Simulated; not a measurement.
```
Cd Te
1.0
     6.13058    0.00000    0.00000
     0.00000    6.18922    0.00000
     0.00000    0.00000    6.27337
Cd Te
4 4
Direct
  0.00000 0.72297 0.75000
  0.50000 0.22297 0.75000
  0.00000 0.27703 0.25000
  0.50000 0.77703 0.25000
  0.00000 0.23386 0.75000
  0.50000 0.73386 0.75000
  0.00000 0.76614 0.25000
  0.50000 0.26614 0.25000
```

Space group Cmcm; a structure from a database of computed crystals, not necessarily the ambient phase; changed on purpose from its base cell (zz strain of +3 %, PAW files); computed pressure about −4 GPa in this cell.

All numbers below come from an electronic-structure code, DFT, PBEsol, PAW with the program's default frozen-core files, scalar-relativistic.

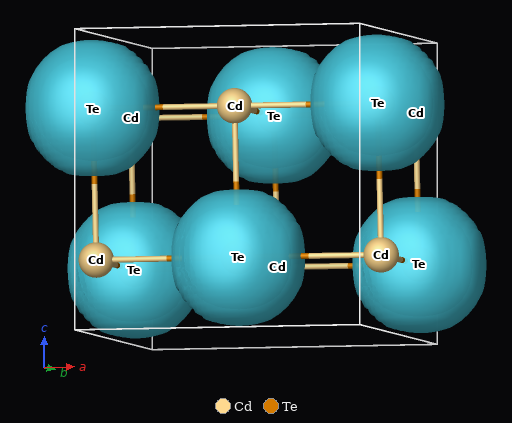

CdTe. Isosurface of the ELF at 0.6 (cyan), seen at an oblique angle. Core shells and regions of very low density are left out. Sticks mark near contacts.

Q: What do the ELF domains correspond to?

A: The ELF exceeds this value in four regions wrapped around Te (the valence shell of each), counted in one cell of 8 atoms. Any copies at cell faces, edges or corners count once.

Values along some short contacts:
Cd–Te (3.03 Å): the ELF peaks at about 0.65 in the valence shell of Te, 1.2 Å from its nucleus, and drops to about 0.15 between the two atoms. Cd–Te (3.15 Å): the ELF peaks at about 0.70 in the valence shell of Te, 1.3 Å from its nucleus, and drops to about 0.15 between the two atoms.

Q: Metal or insulator at this level of theory?

A: It is gapless in this calculation (a metal or semimetal).

The run behind this (4 atoms in its input) took 43 s of wall time on one thread of Arm Neoverse V1, with a peak memory of 0.65 GiB. The command was `dft run input.yaml --threads 1 --pin off --max-ram 6144MiB --backend cpu --events-out ev --progress --plain --runs-dir out`. The host was shared, and the program was a development build.
